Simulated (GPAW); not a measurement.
# Nb3Sn (Pm-3n) in GPAW: equation of state

How stiff is Nb3Sn in PBEsol, and what volume does it want? The cell is scaled to several volumes.

All numbers are computed with GPAW 26.7.0; they aren't measurements. Logs are shortened: lines on timing, memory, paths and dates and some standing lists are left out, and cuts for length are marked. The log counts tension as positive stress, the text compression.

### Step 1. Starting point

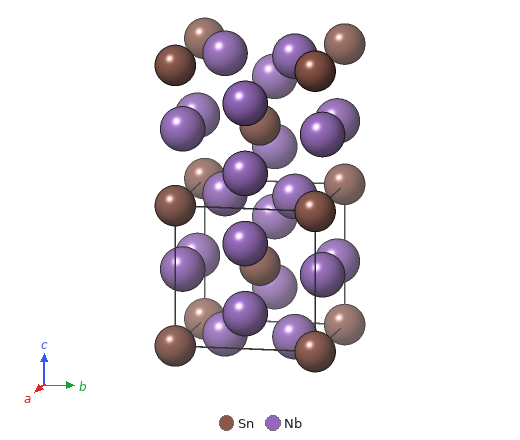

The structure, seen slightly off an axis (tin brown, niobium purple).

### Step 2. Equation of state, PBEsol

File run.py:

```python
from ase import Atoms
from ase.eos import EquationOfState
from ase.io import Trajectory
from ase.units import GPa
from gpaw import GPAW, PW, setup_paths

setup_paths.insert(0, '.')

atoms = Atoms(['Sn', 'Sn', 'Nb', 'Nb', 'Nb', 'Nb', 'Nb', 'Nb'],
              cell=[[5.2821, 0.0, 0.0],
                    [0.0, 5.2821, 0.0],
                    [0.0, 0.0, 5.2821]],
              scaled_positions=[[0.5, 0.5, 0.5],
                                [0.0, 0.0, 0.0],
                                [0.0, 0.5, 0.25],
                                [0.0, 0.5, 0.75],
                                [0.5, 0.25, 0.0],
                                [0.75, 0.0, 0.5],
                                [0.5, 0.75, 0.0],
                                [0.25, 0.0, 0.5]],
              pbc=True)

traj = Trajectory('eos.traj', 'w')
volumes, energies = [], []
for x in [0.94, 0.96, 0.98, 1.0, 1.02, 1.04, 1.06]:
    a = atoms.copy()
    a.set_cell(atoms.cell * x**(1 / 3), scale_atoms=True)
    calc = GPAW(mode=PW(600),
                xc='PBEsol',
                kpts={'size': (5, 5, 5), 'gamma': True},
                occupations={'name': 'fermi-dirac', 'width': 0.05},
                nbands=88,
                convergence={'density': 1e-05, 'energy': 1e-05},
                maxiter=150,
                txt=f'eos-{x:.2f}.txt')
    a.calc = calc
    energies.append(a.get_potential_energy(force_consistent=True))
    volumes.append(a.get_volume())
    p = -a.get_stress()[:3].mean() / GPa
    calc.write(f'eos-{x:.2f}.gpw')
    traj.write(a)
    print(f'{x:.2f} {volumes[-1]:10.4f} A^3 {energies[-1]:14.6f} eV {p:9.3f} GPa', flush=True)

v0, e0, B = EquationOfState(volumes, energies, eos='birchmurnaghan').fit()
print(f'V0 = {v0:.4f} A^3, E0 = {e0:.6f} eV, B0 = {B / GPa:.2f} GPa')
```

Potentials or basis: PAW data sets generated in the run's folder for this functional, pw.

Run with:

```sh
$ gpaw-setup -f PBEsol Nb Sn
$ OMP_NUM_THREADS=1 python run.py
```

The program printed:

```text
__  _  _
 | _ |_)|_||  |
 |__||  | ||/\| - 26.7.0

Input parameters:
  mode=PW(ecut=600.0),
  convergence={'density': 1e-05, 'energy': 1e-05},
  kpts=MonkhorstPack(size=(5, 5, 5), gamma=True),
  maxiter=150,
  nbands=88,
  occupations=Occupations(name='fermi-dirac', width=0.05),
  xc=XC(name='PBEsol')

Diagonalizing LCAO Hamiltonian
Converting LCAO to pw mode
    .------------.
   /|            |
  / |            |
 *Nb|            |
 |  |            |
 |  |    Sn      |
 |NbNb-----Nb----.
 | /      Nb    /
 |/     Nb     /
 Sn-----------*

Atoms  # Å, Bohr magnetons
|   | symbol |        x |        y |        z |    initial magnetic moments |
|---|--------|----------|----------|----------|-----------------------------|
| 0 |     Sn | 2.587136 | 2.587136 | 2.587136 | ( 0.0000,  0.0000,  0.0000) |
| 1 |     Sn | 0.000000 | 0.000000 | 0.000000 | ( 0.0000,  0.0000,  0.0000) |
| 2 |     Nb | 0.000000 | 2.587136 | 1.293568 | ( 0.0000,  0.0000,  0.0000) |
| 3 |     Nb | 0.000000 | 2.587136 | 3.880704 | ( 0.0000,  0.0000,  0.0000) |
| 4 |     Nb | 2.587136 | 1.293568 | 0.000000 | ( 0.0000,  0.0000,  0.0000) |
| 5 |     Nb | 3.880704 | 0.000000 | 2.587136 | ( 0.0000,  0.0000,  0.0000) |
| 6 |     Nb | 2.587136 | 3.880704 | 0.000000 | ( 0.0000,  0.0000,  0.0000) |
| 7 |     Nb | 1.293568 | 0.000000 | 2.587136 | ( 0.0000,  0.0000,  0.0000) |

Unit cell  # Å
| periodic |        x |        y |        z |  lengths |    angles |
|----------|----------|----------|----------|----------|-----------|
|      yes | 5.174272 | 0.000000 | 0.000000 | 5.174272 | 90.000000 |
|      yes | 0.000000 | 5.174272 | 0.000000 | 5.174272 | 90.000000 |
|      yes | 0.000000 | 0.000000 | 5.174272 | 5.174272 | 90.000000 |

Number of symmetries: 24
Symmetry operations  # r_c * U_cc + t_c -> r_c
|    | kind |            matrix            |
|----|------|------------------------------|
|  0 |  E   |  1, 0, 0,  0, 1, 0,  0, 0, 1 |
|  1 |  σ   |  1, 0, 0,  0, 1, 0,  0, 0,-1 |
|  2 |  σ   |  1, 0, 0,  0,-1, 0,  0, 0, 1 |
|  3 |  C2  |  1, 0, 0,  0,-1, 0,  0, 0,-1 |
|  4 |  C3  |  0, 1, 0,  0, 0, 1,  1, 0, 0 |
|  5 |  S6  |  0, 1, 0,  0, 0, 1, -1, 0, 0 |
|  6 |  S6  |  0, 1, 0,  0, 0,-1,  1, 0, 0 |
|  7 |  C3  |  0, 1, 0,  0, 0,-1, -1, 0, 0 |
|  8 |  C3  |  0, 0, 1,  1, 0, 0,  0, 1, 0 |
|  9 |  S6  |  0, 0, 1,  1, 0, 0,  0,-1, 0 |
| 10 |  S6  |  0, 0, 1, -1, 0, 0,  0, 1, 0 |
| 11 |  C3  |  0, 0, 1, -1, 0, 0,  0,-1, 0 |
| 12 |  S6  |  0, 0,-1,  1, 0, 0,  0, 1, 0 |
| 13 |  C3  |  0, 0,-1,  1, 0, 0,  0,-1, 0 |
| 14 |  C3  |  0, 0,-1, -1, 0, 0,  0, 1, 0 |
| 15 |  S6  |  0, 0,-1, -1, 0, 0,  0,-1, 0 |
| 16 |  S6  |  0,-1, 0,  0, 0, 1,  1, 0, 0 |
| 17 |  C3  |  0,-1, 0,  0, 0, 1, -1, 0, 0 |
| 18 |  C3  |  0,-1, 0,  0, 0,-1,  1, 0, 0 |
| 19 |  S6  |  0,-1, 0,  0, 0,-1, -1, 0, 0 |
| 20 |  σ   | -1, 0, 0,  0, 1, 0,  0, 0, 1 |
| 21 |  C2  | -1, 0, 0,  0, 1, 0,  0, 0,-1 |
| 22 |  C2  | -1, 0, 0,  0,-1, 0,  0, 0, 1 |
| 23 |  i   | -1, 0, 0,  0,-1, 0,  0, 0,-1 |

BZ-sampling:
  Number of BZ points: 125
  Number of IBZ points: 11

  Monkhorst-Pack size: [5, 5, 5]
  Monkhorst-Pack shift: [0, 0, 0]

K-points  # in reciprocal-cell coordinates
|     |                                coordinates |     weight |
|-----|--------------------------------------------|------------|
|   0 | (  0.00000000,   0.00000000,   0.00000000) | 0.00800000 |
|   1 | (  0.20000000,   0.00000000,   0.00000000) | 0.04800000 |
|   2 | (  0.20000000,   0.20000000,   0.00000000) | 0.09600000 |
|   3 | (  0.20000000,   0.20000000,   0.20000000) | 0.06400000 |
|   4 | (  0.40000000,   0.00000000,   0.00000000) | 0.04800000 |
|   5 | (  0.40000000,   0.00000000,   0.20000000) | 0.09600000 |
|   6 | (  0.40000000,   0.20000000,   0.00000000) | 0.09600000 |
|   7 | (  0.40000000,   0.20000000,   0.20000000) | 0.19200000 |
|   8 | (  0.40000000,   0.40000000,   0.00000000) | 0.09600000 |
|   9 | (  0.40000000,   0.40000000,   0.20000000) | 0.19200000 |
| ... |                                            |            |
|  10 | (  0.40000000,   0.40000000,   0.40000000) | 0.06400000 |

Plane wave coefficients: 4656
Cutoff: 600.0 eV

Spin-components: 1 (collinear spins)
Bands:           88
Projectors:      48
Spin-degeneracy: 2
Datatype:        complex128

Parallelization:
  kpt:    1
  domain: 1
  band:   1

Density:
  Valence electrons: 106.0
  Components: 1
  Grid points: [30 30 30]
  Charge: 0.0  # |e|

Potential:
  Grid points: [30 30 30]

species:
  Sn:
    name:    Tin
    Z:       50.0
    valence: 14
    core:    36
    charge:  0.0  # [|e|]
    compensation charges:
      type: gauss
      rc: 0.38  # [Å]
      lmax: 2
    cutoffs:
      filter: 2.23  # [Å]
      core: 2.35  # [Å]
    projectors
    | kind |    occ | energy [eV] | rcut [Å] |
    |------|--------|-------------|----------|
    |   5s |  2.000 |     -10.584 |    1.201 |
    |   5p |  2.000 |      -3.711 |    1.270 |
    |   4d | 10.000 |     -25.798 |    1.185 |
    |    s |        |      16.628 |    1.201 |
    |    p |        |      23.501 |    1.270 |
    |    d |        |       1.413 |    1.185 |

    Using partial waves for Sn as LCAO basis

  Nb:
    name:    Niobium
    Z:       41.0
    valence: 13
    core:    28
    charge:  0.0  # [|e|]
    compensation charges:
      type: gauss
      rc: 0.40  # [Å]
      lmax: 2
    cutoffs:
      filter: 2.35  # [Å]
      core: 1.51  # [Å]
    projectors
    | kind |    occ | energy [eV] | rcut [Å] |
    |------|--------|-------------|----------|
    |   4s |  2.000 |     -58.318 |    1.323 |
    |   5s |  1.000 |      -4.011 |    1.323 |
    |   4p |  6.000 |     -34.497 |    1.323 |
    |   5p |  0.000 |      -1.086 |    1.323 |
    |   4d |  4.000 |      -3.056 |    1.244 |
    |    d |        |      24.155 |    1.244 |

    Using partial waves for Nb as LCAO basis

Reference energy: -958963.478680  # eV

eigensolver:
  PPCG
  Converge bands: occupied
  niter=2

density mixing:
  MSR1-Mixer
  Pratt-step length: 0.05
  Maximum mixing coefficient: 0.75
  Old densities: 10
  SVD Regularization: 0.005
  Good broyden scale: 1.0
  Trust region scale: 1.0
  Backstep threshold: 4.0
  History deletion threshold: 6.0
  Fourier metric: weight=20.0, sigma=0.015

occupation numbers:
  Fermi-Dirac:
    width: 0.0500  # eV

poisson solver:
  ecut: 4800.0  # eV

xc functional:
  name: PBEsol with 2 nearest neighbor stencil

convergence criteria:
[... 6 lines left out ...]
|iter     | |      energy | eigst |  dens |
|---------|-|-------------|-------|-------|
|iter:   1| |  -80.691291 | +0.37 |       |
|iter:   2| |  -80.188245 | -1.71 | -1.11 |
|iter:   3| |  -77.648560 | -0.81 | -1.13 |
|iter:   4| |  -77.047625 | -1.74 | -1.63 |
|iter:   5| |  -77.038820 | -3.22 | -2.08 |
|iter:   6| |  -77.040246 | -3.65 | -2.44 |
|iter:   7| |  -77.040325 | -5.08 | -3.52 |
|iter:   8| |  -77.040338c| -5.90 | -4.12 |
|iter:   9| |  -77.040339c| -6.80 | -4.48 |
|iter:  10| |  -77.040340c| -7.18 | -4.73 |
|iter:  11| |  -77.040340c| -7.92c| -5.59c|

Converged in 11 steps
Energy contributions relative to reference atoms: (reference = -958963.478680)

Energy contributions:
  Kinetic:          35.984773
  Coulomb:         -50.825021
  Zero:             -0.542138
  External:          0.000000
  Xc:              -61.606736
  Entropy:          -0.102436
  Spinorbit:         0.000000
  ----------------------------
  Free energy:     -77.091558
  Extrapolated:    -77.040340

dipole moment: (-55.356444, -55.356444, -55.356444)  # |e|*Ang

Fermi level: 11.954
Eigenvalues  # (at kpt = [0.000, 0.000, 0.000])
| band index |      eig [eV] | occ [0-2] |
|------------|---------------|-----------|
|          0 |       -42.402 |     2.000 |
|        ... |               |           |
|         46 |        10.081 |     2.000 |
|         47 |        10.081 |     2.000 |
|         48 |        10.415 |     2.000 |
|         49 |        11.372 |     2.000 |
|         50 |        11.372 |     2.000 |
|         51 |        11.372 |     2.000 |
[... 8 lines left out ...]
|         60 |        15.989 |     0.000 |
|         61 |        15.989 |     0.000 |
|        ... |               |           |
|         87 |        25.318 |     0.000 |

No gap
No difference between direct/indirect transitions

Stress tensor  # eV/Ang^3
|         x |         y |         z |
|-----------|-----------|-----------|
| -0.054276 |  0.000000 |  0.000000 |
|  0.000000 | -0.054276 |  0.000000 |
|  0.000000 |  0.000000 | -0.054276 |

# Writing to eos-0.94.gpw (mode='')
```

Wall time 11 min (1 thread of Arm Neoverse V2, shared host); peak memory 0.62 GiB.

Results:

```yaml
Equilibrium_volume: 18.11 Å³/atom
Bulk_modulus: 177 GPa
Pressure_derivative_of_the_bulk_modulus: 4.3
```

Energy against volume, from the lowest point:
```tsv
volume (Å³/atom)	energy (meV/atom)
17.316	20.79
17.685	5.71
18.053	0.00
18.422	2.72
18.790	13.01
19.159	30.09
19.527	53.30
```

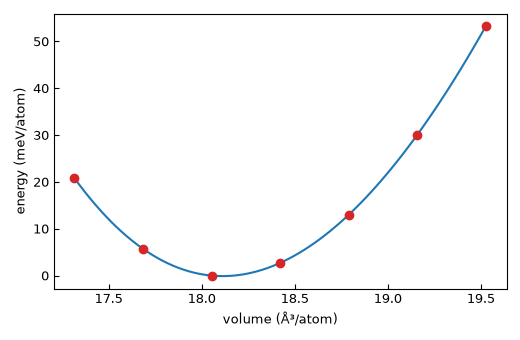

Energy against volume with the fitted curve.
